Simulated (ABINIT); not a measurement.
Electronic-structure run, with input and output: Bi (part 1 of 4)

Bi (Im-3m, 1 atom in the cell), computed with Kohn-Sham DFT of a periodic cell, HCTH407, spin-orbit coupling, JTH PAW PBE v2.0, no spin polarisation (ABINIT 10.8.3).

The structure derives from a Materials Project entry.

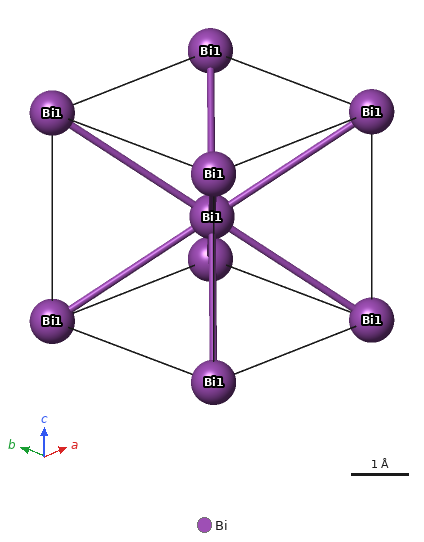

*The input geometry (ball-and-stick view of the cell 2 times as large as that of the calculation, set on its symmetry axes, seen at an oblique angle; atoms are numbered from 1 in the order of the input).*

Near neighbours in the crystal (not all of them lie inside the picture): Bi has 8 Bi at 3.43 Å.

## Input
```
# Datasets: ground state, then fixed potential
ndtset 2

# Pseudopotentials
pp_dirpath "./"
pseudos "Bi.GGA_PBE-JTH.xml"

# Structure
acell 3*1.0
rprim
    -3.7443610401     3.7443610401     3.7443610401
     3.7443610401    -3.7443610401     3.7443610401
     3.7443610401     3.7443610401    -3.7443610401
ntypat 1
znucl 83
natom 1
typat 1
xred
     0.0000000000     0.0000000000     0.0000000000

# Plane-wave basis
ecut 598.650497 eV
pawecutdg 44.0

# Exchange and correlation
ixc 27

# Bands and occupations
occopt 3
tsmear 0.05 eV

# Spin
nspinor 2
nspden 1
pawspnorb 1

# SCF cycle
nstep 100

# Output
iomode 3
prtwf 0
prteig 0
prtebands 0
enunit 1
prtden1 1

# Dataset 1
kptopt1 4
ngkpt1 9 9 9
nshiftk1 1
shiftk1 0.0 0.0 0.0
nband1 24
tolvrs1 1.0e-9

# Dataset 2: bands along G-H-N-G-P-H
iscf2 -2
getden2 1
nband2 36
nbdbuf2 8
tolwfr2 1.0e-11
kptopt2 -5
ndivsm2 5
prteig2 1
kptbounds2
     0.0000000000     0.0000000000     0.0000000000
     0.5000000000    -0.5000000000     0.5000000000
     0.0000000000     0.0000000000     0.5000000000
     0.0000000000     0.0000000000     0.0000000000
     0.2500000000     0.2500000000     0.2500000000
     0.5000000000    -0.5000000000     0.5000000000
```

Machine: 1 thread of Arm Neoverse V1, 24 GiB of memory available, shared host.

Launch command:
```bash
abinit run.abi > log 2>&1
```

## Output
```
.Version 10.8.3 of ABINIT
 DATASET    1 : space group I4 3 2 (#211); Bravais cI (body-center cubic)
================================================================================
 Values of the parameters that define the memory need for DATASET  1.
     intxc =       0    ionmov =       0      iscf =       7    lmnmax =      18
     lnmax =       6     mgfft =      30  mpssoang =       3    mqgrid =    3001
     natom =       1  nloc_mem =       2    nspden =       1   nspinor =       2
    nsppol =       1      nsym =      24    n1xccc =       1    ntypat =       1
    occopt =       3   xclevel =       2
       mpw =        1055          nfft =       27000          nkpt =          39
 PAW method is used; the additional fine FFT grid is defined by:
   mgfftf=        40    nfftf =     64000
================================================================================
================================================================================

 DATASET    2 : space group I4 3 2 (#211); Bravais cI (body-center cubic)
================================================================================
 Values of the parameters that define the memory need for DATASET  2.
     intxc =       0    ionmov =       0      iscf =      -2    lmnmax =      18
     lnmax =       6     mgfft =      30  mpssoang =       3    mqgrid =    3001
     natom =       1  nloc_mem =       2    nspden =       1   nspinor =       2
    nsppol =       1      nsym =      24    n1xccc =       1    ntypat =       1
    occopt =       3   xclevel =       2
       mpw =        1055          nfft =       27000          nkpt =          30
 PAW method is used; the additional fine FFT grid is defined by:
   mgfftf=        40    nfftf =     64000
================================================================================
================================================================================

--------------------------------------------------------------------------------
------------- Echo of variables that govern the present computation ------------
--------------------------------------------------------------------------------
 -outvars: echo values of preprocessed input variables --------
            acell      1.0000000000E+00  1.0000000000E+00  1.0000000000E+00 Bohr
              amu      2.08980370E+02
             ecut      2.20000000E+01 Hartree
           enunit           1
           getden1          0
           getden2          1
             iscf1          7
             iscf2         -2
              ixc          27
           jdtset        1    2
           kptopt1          4
           kptopt2         -5
         kptrlatt        9    0    0      0    9    0      0    0    9
          kptrlen1     5.83688121E+01
          kptrlen2     3.00000000E+01
            natom           1
            nband1         24
            nband2         36
           nbdbuf1          0
           nbdbuf2          8
           ndtset           2
           ndivsm1          0
           ndivsm2          5
            ngfft          30      30      30
          ngfftdg          40      40      40
             nkpt1         39
             nkpt2         30
          nspinor           2
            nstep         100
             nsym          24
           ntypat           1
           occopt           3
        pawcpxocc           2
        pawecutdg      4.40000000E+01 Hartree
        pawspnorb           1
         pawxcdev           0
        prtebands           0
           prteig1          0
           prteig2          1
            prtwf           0
            rprim     -3.7443610401E+00  3.7443610401E+00  3.7443610401E+00
                       3.7443610401E+00 -3.7443610401E+00  3.7443610401E+00
                       3.7443610401E+00  3.7443610401E+00 -3.7443610401E+00
           shiftk1     0.00000000E+00  0.00000000E+00  0.00000000E+00
           shiftk2     5.00000000E-01  5.00000000E-01  5.00000000E-01
          spgroup         211
           tolvrs1     1.00000000E-09
           tolvrs2     0.00000000E+00
           tolwfr1     0.00000000E+00
           tolwfr2     1.00000000E-11
           tsmear      1.83746611E-03 Hartree
            typat      1
           useylm           1
            znucl       83.00000

================================================================================

 chkinp: Checking input parameters for consistency, jdtset=   1.

 chkinp: Checking input parameters for consistency, jdtset=   2.

================================================================================
== DATASET  1 ==================================================================

--- !DatasetInfo
iteration_state: {dtset: 1, }
dimensions: {natom: 1, nkpt: 39, mband: 24, nsppol: 1, nspinor: 2, nspden: 1, mpw: 1055, }
cutoff_energies: {ecut:  22.0, pawecutdg:  44.0, }
electrons: {nelect:   1.50000000E+01, charge:   0.00000000E+00, occopt:   3.00000000E+00, tsmear:   1.83746611E-03, }
meta: {optdriver: 0, ionmov: 0, optcell: 0, iscf: 7, paral_kgb: 0, }
...

 Exchange-correlation functional for the present dataset will be:
  GGA: HCTH407 functional - ixc=27
  A.D. Boese, and N.C. Handy, JCP 114, 5497 (2001)

 Real(R)+Recip(G) space primitive vectors, cartesian coordinates (Bohr,Bohr^-1):
 R(1)= -3.7443610  3.7443610  3.7443610  G(1)=  0.0000000  0.1335341  0.1335341
 R(2)=  3.7443610 -3.7443610  3.7443610  G(2)=  0.1335341  0.0000000  0.1335341
 R(3)=  3.7443610  3.7443610 -3.7443610  G(3)=  0.1335341  0.1335341  0.0000000
 Unit cell volume ucvol=  2.0998736E+02 bohr^3
 Angles (23,13,12)=  1.09471221E+02  1.09471221E+02  1.09471221E+02 degrees

 Coarse grid specifications (used for wave-functions):

 getcut: wavevector=  0.0000  0.0000  0.0000  ngfft=  30  30  30
         ecut(hartree)=     22.000   => boxcut(ratio)=   2.19082

 Fine grid specifications (used for densities):

 getcut: wavevector=  0.0000  0.0000  0.0000  ngfft=  40  40  40
         ecut(hartree)=     44.000   => boxcut(ratio)=   2.06681

--- Pseudopotential description ------------------------------------------------
- pspini: atom type   1  psp file is ./Bi.GGA_PBE-JTH.xml
 Pseudopotential format is: paw10
 basis_size (lnmax)=  6 (lmn_size= 18), orbitals=   0   0   1   1   2   2
 Spheres core radius: rc_sph= 2.41230754
 Shapefunction is BESSEL type: shapef(r,l)=aa(1,l)*jl(q(1,l)*r)+aa(2,l)*jl(q(2,l)*r)
 Radius for shape functions =  2.20555141
 Compensation charge density is not taken into account in XC energy/potential

   4.19464370E+02                                ecore*ucvol(ha*bohr**3)
--------------------------------------------------------------------------------

================================================================================

--- !BeginCycle
iteration_state: {dtset: 1, }
solver: {iscf: 7, nstep: 100, nline: 4, wfoptalg: 10, }
tolerances: {tolvrs: 1.00E-09, }
...

     iter   Etot(hartree)      deltaE(h)  residm     vres2
 ETOT  1  -71.186025149218    -7.119E+01 3.791E+01 3.424E+02
 ETOT  2  -72.797814255334    -1.612E+00 2.973E-01 7.635E+01
 ETOT  3  -72.804652129625    -6.838E-03 2.015E-01 1.524E+01
 ETOT  4  -72.805392532772    -7.404E-04 6.733E-02 2.081E+00
 ETOT  5  -72.805523076432    -1.305E-04 1.443E-02 6.106E-01
 ETOT  6  -72.805526776635    -3.700E-06 7.245E-03 1.116E-01
 ETOT  7  -72.805531715737    -4.939E-06 5.754E-03 1.737E-02
 ETOT  8  -72.805532187248    -4.715E-07 2.918E-03 5.816E-03
 ETOT  9  -72.805532261343    -7.410E-08 3.743E-03 1.246E-03
 ETOT 10  -72.805532267442    -6.099E-09 2.202E-03 2.828E-04
 ETOT 11  -72.805532272092    -4.650E-09 2.974E-03 1.899E-05
 ETOT 12  -72.805532272691    -5.995E-10 1.655E-03 1.265E-06
 ETOT 13  -72.805532272722    -3.089E-11 1.919E-03 2.037E-07
 ETOT 14  -72.805532272727    -4.945E-12 8.956E-04 3.147E-08
 ETOT 15  -72.805532272726     7.248E-13 9.547E-04 8.067E-09
 ETOT 16  -72.805532272733    -7.063E-12 4.061E-04 1.084E-09
 ETOT 17  -72.805532272729     4.334E-12 4.173E-04 1.173E-10

 At SCF step   17       vres2   =  1.17E-10 < tolvrs=  1.00E-09 =>converged.

 Cartesian components of stress tensor (hartree/bohr^3)
  sigma(1 1)= -1.25197774E-04  sigma(3 2)=  0.00000000E+00
  sigma(2 2)= -1.25197774E-04  sigma(3 1)=  0.00000000E+00
  sigma(3 3)= -1.25197774E-04  sigma(2 1)=  0.00000000E+00

--- !ResultsGS
iteration_state: {dtset: 1, }
comment   : Summary of ground state results
lattice_vectors:
- [ -3.7443610,   3.7443610,   3.7443610, ]
- [  3.7443610,  -3.7443610,   3.7443610, ]
- [  3.7443610,   3.7443610,  -3.7443610, ]
lattice_lengths: [   6.48542,    6.48542,    6.48542, ]
lattice_angles: [109.471, 109.471, 109.471, ] # degrees, (23, 13, 12)
lattice_volume:   2.0998736E+02
convergence: {deltae:  4.334E-12, res2:  1.173E-10, residm:  4.173E-04, diffor: null, }
etotal    :  -7.28055323E+01
entropy   :   0.00000000E+00
fermie    :   2.80117564E-01
cartesian_stress_tensor: # hartree/bohr^3
- [ -1.25197774E-04,   0.00000000E+00,   0.00000000E+00, ]
- [  0.00000000E+00,  -1.25197774E-04,   0.00000000E+00, ]
- [  0.00000000E+00,   0.00000000E+00,  -1.25197774E-04, ]
pressure_GPa:   3.6834E+00
xred      :
- [  0.0000E+00,   0.0000E+00,   0.0000E+00, Bi]
cartesian_forces: # hartree/bohr
- [ -0.00000000E+00,  -0.00000000E+00,  -0.00000000E+00, ]
force_length_stats: {min:   0.00000000E+00, max:   0.00000000E+00, mean:   0.00000000E+00, }
...

 Integrated electronic density in atomic spheres:
 ------------------------------------------------
 Atom  Sphere_radius  Integrated_density
    1        2.41231         12.25032778

================================================================================

 ----iterations are completed or convergence reached----

 Mean square residual over all n,k,spin=   14.209E-07; max=  41.726E-05
 reduced coordinates (array xred) for    1 atoms
       0.000000000000      0.000000000000      0.000000000000
 rms dE/dt=  0.0000E+00; max dE/dt=  0.0000E+00; dE/dt below (all hartree)
    1       0.000000000000      0.000000000000      0.000000000000

 cartesian coordinates (angstrom) at end:
    1      0.00000000000000     0.00000000000000     0.00000000000000

 cartesian forces (hartree/bohr) at end:
    1     -0.00000000000000    -0.00000000000000    -0.00000000000000
 frms,max,avg= 0.0000000E+00 0.0000000E+00   0.000E+00  0.000E+00  0.000E+00 h/b

 cartesian forces (eV/Angstrom) at end:
    1     -0.00000000000000    -0.00000000000000    -0.00000000000000
 frms,max,avg= 0.0000000E+00 0.0000000E+00   0.000E+00  0.000E+00  0.000E+00 e/A
 length scales=  1.000000000000  1.000000000000  1.000000000000 bohr
              =  0.529177210544  0.529177210544  0.529177210544 angstroms
 Fermi (or HOMO) energy (eV) =   7.62239   Average Vxc (eV)=  -9.50660
 Eigenvalues (   eV  ) for nkpt=  39  k points:
 kpt#   1, nband= 24, wtk=  0.00137, kpt=  0.0000  0.0000  0.0000 (reduced coord)
 -17.64757  -17.64757  -17.64757  -17.64757  -14.69322  -14.69322  -14.61350  -14.61350
 -14.61350  -14.61350   -5.69475   -5.69475   10.22520   10.22520   13.99147   13.99147
  13.99147   13.99147   16.85378   16.85378   18.50467   18.50467   18.50467   18.50467
 prteigrs : prtvol=0 or 1, do not print more k-points.

--- !EnergyTerms
iteration_state     : {dtset: 1, }
comment             : Components of total free energy in Hartree
kinetic             :  4.61404038097116E+00
hartree             :  1.79554154426545E+01
xc                  : -2.62662806807913E+00
Ewald energy        : -5.46707113290151E+01
psp_core            :  1.99756965665878E+00
local_psp           : -5.97178985526197E+01
PAW spherical_terms :  1.96428057959220E+01
internal            : -7.28054066735075E+01
'-kT*entropy'       : -1.25599221584308E-04
total_energy        : -7.28055322727291E+01
total_energy_eV     : -1.98113945951747E+03
...

--- !EnergyTermsDC
iteration_state     : {dtset: 1, }
comment             : '"Double-counting" decomposition of free energy'
band_energy         : -5.45587357952299E+00
Ewald energy        : -5.46707113290151E+01
psp_core            :  1.99756965665878E+00
xc_dc               : -1.76436334679913E+01
PAW spherical_terms :  2.96724201515218E+00
internal            : -7.28054067047185E+01
'-kT*entropy'       : -1.25599221584308E-04
total_energy_dc     : -7.28055323039401E+01
total_energy_dc_eV  : -1.98113946036676E+03
...

--- !EnergyTermsWithPAWCore
iteration_state     : {dtset: 1, }
comment             : 'Components of total free energy, including PAW core contributions'
Total energy        : -2.15429423097614E+04
Total energy DC     : -2.15429423097926E+04
Total energy (eV)   : -5.86213324065804E+05
Total energy DC (eV): -5.86213324066653E+05
...

 Cartesian components of stress tensor (hartree/bohr^3)
  sigma(1 1)= -1.25197774E-04  sigma(3 2)=  0.00000000E+00
  sigma(2 2)= -1.25197774E-04  sigma(3 1)=  0.00000000E+00
  sigma(3 3)= -1.25197774E-04  sigma(2 1)=  0.00000000E+00

-Cartesian components of stress tensor (GPa)         [Pressure=  3.6834E+00 GPa]
- sigma(1 1)= -3.68344568E+00  sigma(3 2)=  0.00000000E+00
- sigma(2 2)= -3.68344568E+00  sigma(3 1)=  0.00000000E+00
- sigma(3 3)= -3.68344568E+00  sigma(2 1)=  0.00000000E+00

================================================================================
== DATASET  2 ==================================================================

--- !DatasetInfo
iteration_state: {dtset: 2, }
dimensions: {natom: 1, nkpt: 30, mband: 36, nsppol: 1, nspinor: 2, nspden: 1, mpw: 1055, }
cutoff_energies: {ecut:  22.0, pawecutdg:  44.0, }
electrons: {nelect:   1.50000000E+01, charge:   0.00000000E+00, occopt:   3.00000000E+00, tsmear:   1.83746611E-03, }
meta: {optdriver: 0, ionmov: 0, optcell: 0, iscf: -2, paral_kgb: 0, }
...

 mkfilename : getden/=0, take file _DEN from output of DATASET   1.

 Exchange-correlation functional for the present dataset will be:
  GGA: HCTH407 functional - ixc=27
  A.D. Boese, and N.C. Handy, JCP 114, 5497 (2001)
```

Time and hardware: the HCTH407 band structure with spin-orbit coupling behind this took 3 min of wall time on one thread of Arm Neoverse V1. The machine was shared with other jobs, which can slow a run.
